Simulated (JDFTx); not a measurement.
## Energy of MgS along an even scaling of the cell

System: MgS (Fm-3m, 2 atoms in the cell).
Method: Kohn-Sham DFT of a periodic cell, PBE, PseudoDojo-SR-PBE-0.5-standard, no spin polarisation (JDFTx 1.7.0 (patched build)).

The 7 runs differ only in the geometry, by an even scaling of the cell at fixed fractional positions. The structure derives from an entry of the Crystallography Open Database.

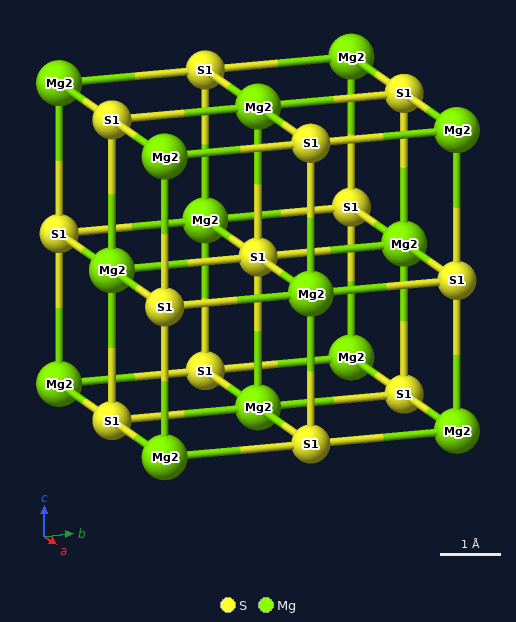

Figure 1. The structure of run 4 (ball-and-stick view of the cell 4 times as large as that of the calculation, set on its symmetry axes, seen slightly off an axis; atoms are numbered from 1 in the order of the input).

**Input of run 4**
```
lattice \
    0.0000000000     4.9164059721     4.9164059721 \
    4.9164059721     0.0000000000     4.9164059721 \
    4.9164059721     4.9164059721     0.0000000000
coords-type Lattice
ion S      0.5000000000     0.5000000000     0.5000000000 1
ion Mg     0.0000000000     0.0000000000     0.0000000000 1

ion-species pseudo/S.upf
ion-species pseudo/Mg.upf
elec-cutoff 42
elec-ex-corr gga-PBE
kpoint-folding 9 9 9
elec-smearing Fermi 0.0018374661
elec-n-bands 14
electronic-SCF nIterations 100 energyDiffThreshold 1e-08
electronic-minimize nIterations 30 energyDiffThreshold 1e-7
forces-output-coords Cartesian

dump-name run.$VAR
dump End Ecomponents EigStats BandEigs Kpoints Forces Stress ElecDensity Dtot KEdensity
```

Command:
```bash
jdftx -c 1 -i MgS.in -o MgS.out
```

Run 5 differs from it as follows:
```diff
-    0.0000000000     4.9164059721     4.9164059721 \
-    4.9164059721     0.0000000000     4.9164059721 \
-    4.9164059721     4.9164059721     0.0000000000
+    0.0000000000     4.9489659009     4.9489659009 \
+    4.9489659009     0.0000000000     4.9489659009 \
+    4.9489659009     4.9489659009     0.0000000000
```

**Results, with one run withheld**

| run | volume per atom (Å³) | free energy per atom, from the lowest run given (meV) | pressure (GPa) | gap on the mesh (eV) |
| --- | --- | --- | --- | --- |
| 1 | 16.553 | 25.37 | 6.74 | 3.05 |
| 2 | 16.905 | 12.85 | 4.71 | 3.00 |
| 3 | 17.257 | 4.51 | 2.88 | 2.96 |
| 4 | 17.609 | 0.00 | 1.22 | 2.92 |
| 5 | 17.962 | ? | ? | ? |
| 6 | 18.314 | 1.06 | −1.64 | 2.83 |
| 7 | 18.666 | 6.00 | −2.87 | 2.78 |

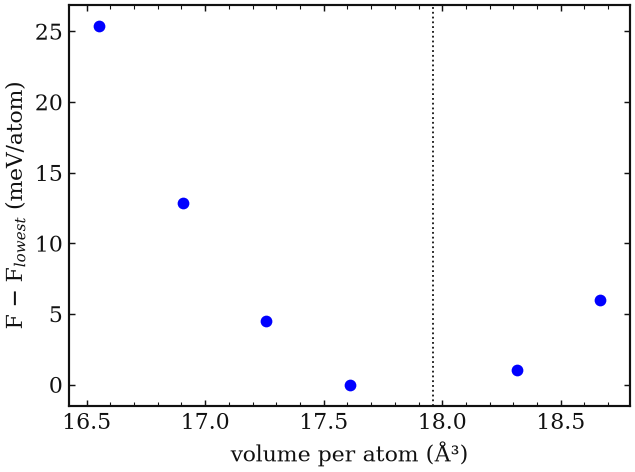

Figure 2. Free energy per atom of the runs given; the dotted line marks run 5.

What should run 5 give?

A cubic polynomial in V^(−2/3) (the Birch–Murnaghan form), fitted to the 6 runs given, misses them by at most 0.01 meV per atom. With x = V^(−2/3) − 0.14822 Å⁻², it reads F = 0.76105 + 1797.2 x + 4.3406e+05 x² − 1.2165e+05 x³ (meV per atom). At run 5 it gives −1.05 meV per atom, and the run itself gives −1.04. The slope of the fit gives a pressure −dF/dV of −0.26 GPa there, and the run prints −0.28 GPa. The fit has its minimum at 17.898 Å³ per atom, where V d²F/dV² gives 73.9 GPa: the bulk modulus at this level, since symmetry fixes the shape and the positions. The gap on the mesh goes, without turning, from 3.05 eV in run 1 to 2.78 eV in run 7; run 5 has 2.87 eV. These are gaps of this functional on this mesh, which can miss the band edges; they aren't the measured gap.

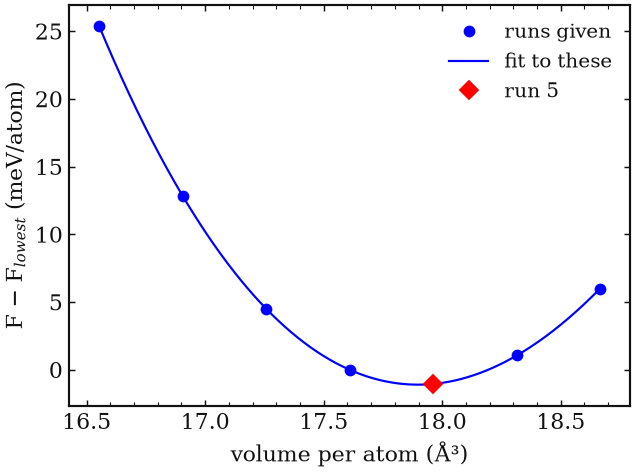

Figure 3. The fit and the withheld run.

**Some lines of the output (run 5)**
```
[...]
unit cell volume = 242.423
     Etot =      -69.7603714409737705
        F =      -69.7603714409737705
	HOMO-LUMO gap: +0.105524
	Optical gap  : +0.130786 at state 0 ( [ +0.000000 +0.000000 +0.000000 ] spin 0 )
```

Notes: Points of doubt noted for this run: empty levels loose.

Timing: 7 timed runs behind this (PBE equation of state; inputs of 2 atoms) needed 47 to 97 s of wall time each (median 93 s), on one thread of Arm Neoverse V1. The hosts were shared, so the times are rough.
